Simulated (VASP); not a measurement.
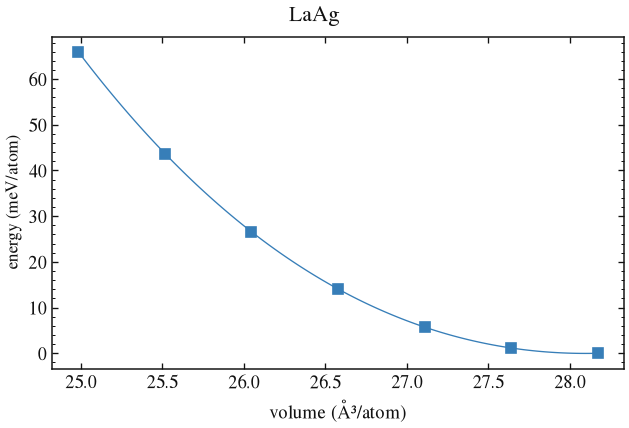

Plotted: energy against volume for LaAg, space group Pm-3m (No. 221).

The given structure:
```cif
data_structure
_symmetry_space_group_name_H-M 'P 1'
_symmetry_Int_Tables_number 1
_cell_length_a 3.7600
_cell_length_b 3.7600
_cell_length_c 3.7600
_cell_angle_alpha 90.000
_cell_angle_beta 90.000
_cell_angle_gamma 90.000
_cell_volume 53.16
loop_
_atom_site_label
_atom_site_type_symbol
_atom_site_fract_x
_atom_site_fract_y
_atom_site_fract_z
_atom_site_occupancy
La1 La 0.50000 0.50000 0.50000 1
Ag1 Ag 0.00000 0.00000 0.00000 1
```

How it was computed, with VASP 6.6.1: plane-wave DFT, no spin polarisation; energies at scaled volumes of the given cell, shape and fractions fixed, counted from the fit's minimum, third-order Birch-Murnaghan fit. Level: PBE.

k mesh 7×7×7; occupations Fermi–Dirac; smearing width 0.05 eV; potentials VASP PAW PBE potentials, recommended; wave cutoff 520 eV.

This calculation gives: equilibrium volume 28.10 Å³/atom and bulk modulus 50.0 GPa.

Now La is replaced by Cd on all its sites, which gives CdAg in the same structure. The second calculation uses k mesh 8×8×8. Predict the effect.

The equilibrium volume falls from 28.10 to 19.53 Å³/atom (−30 %) and the bulk modulus rises from 50.0 to 74.5 GPa (+49 %).

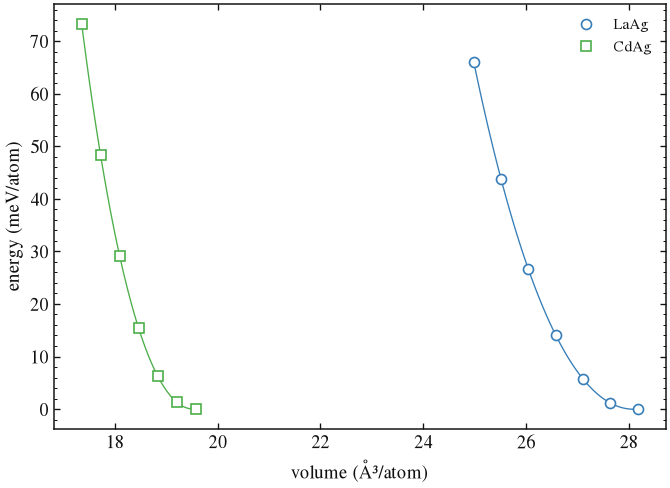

The two results together.

For both, limits of the calculation: the fit and the printed pressures may not fully agree, or the minimum may lie near the end of the range.

V0 and the bulk modulus come from third-order Birch–Murnaghan fits.

Wall time of the runs with 2 atoms in the input: PBE equation of state (14 runs), 9 s to 3.1 min each; PBE single point (2 runs), 16 to 32 s each. They ran on one MPI rank of Intel Xeon Platinum 8488C (Sapphire Rapids). Launch command: `mpirun -np 1 vasp_std > vasp.out`. This isn't a like-for-like benchmark. The hosts were shared, so the times are rough.
